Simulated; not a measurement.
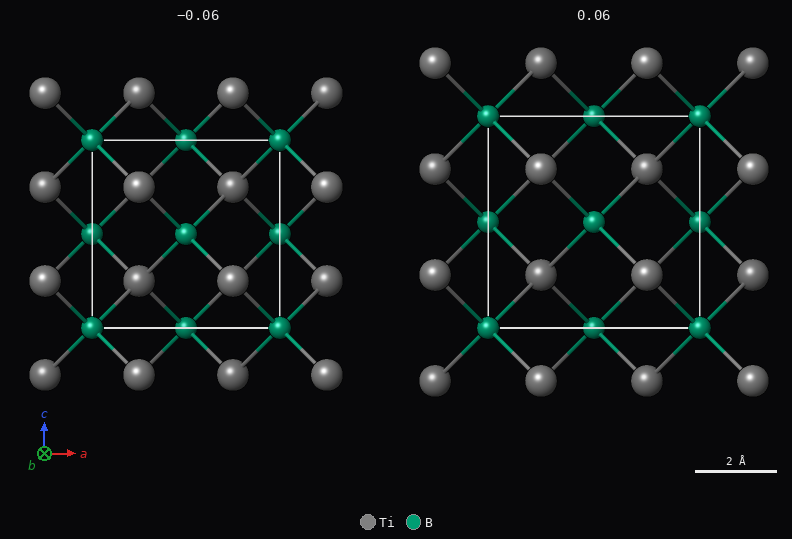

Solid TiB (set up in F-43m), under equal strain along all axes (cell held, atoms fixed by symmetry), with energies (extrapolated to zero smearing) counted from the relaxed crystal, which is the row at zero. The picture shows the first and the last member. The picture is a ball-and-stick view of the conventional cell (2 times the calculation's cell), seen along the b axis. Lengths and directions refer to the drawn axes.

Computed with an electronic-structure code: DFT r2SCAN, scalar-relativistic, plane waves, PAW. (plane-wave cutoff 500 eV; k-point mesh 16 × 16 × 10; occupations gaussian; smearing width 0.1 eV; no spin polarisation)

| strain | energy (meV/atom) | a (Å) |
| --- | --- | --- |
| −0.06 | 188.62 | 4.656 |
| −0.04 | ? | ? |
| −0.02 | 18.75 | 4.854 |
| 0.0 | 0.00 | 4.953 |
| 0.02 | 17.20 | 5.053 |
| 0.04 | 65.09 | 5.152 |
| 0.06 | 139.03 | 5.251 |

Fill in the missing row.

Answer. A parabola through three neighbouring rows (−0.06, −0.02, 0.0) gives, with Lagrange weights, (0.3333)(188.62) + (1.0000)(18.75) + (−0.3333)(0.00) = 81.62 meV/atom. The calculation gives 79.38 meV/atom (a = 4.755 Å). The estimate is 2.24 meV/atom too high. From the first member to the last: B–Ti 2.016 → 2.274 Å.

The whole series:

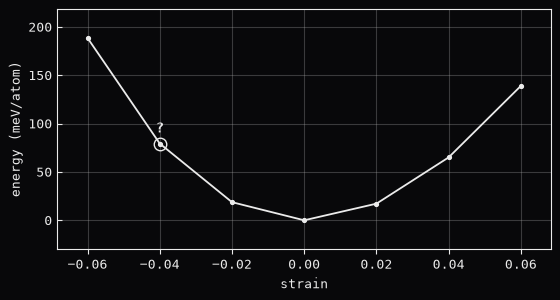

Whether another phase lies lower wasn't checked.

Time and hardware: 7 of the runs behind this (r2SCAN single point; inputs of 4 atoms) took 65 s to 1.8 min of wall time each (median 82 s), on one thread of Arm Neoverse V1. Launch command: `dft run input.yaml --threads 1 --pin off --max-ram 2560MiB --backend cpu --events-out ev --progress --plain --runs-dir out`. The hosts were shared, so the times are rough. The program was a development build.
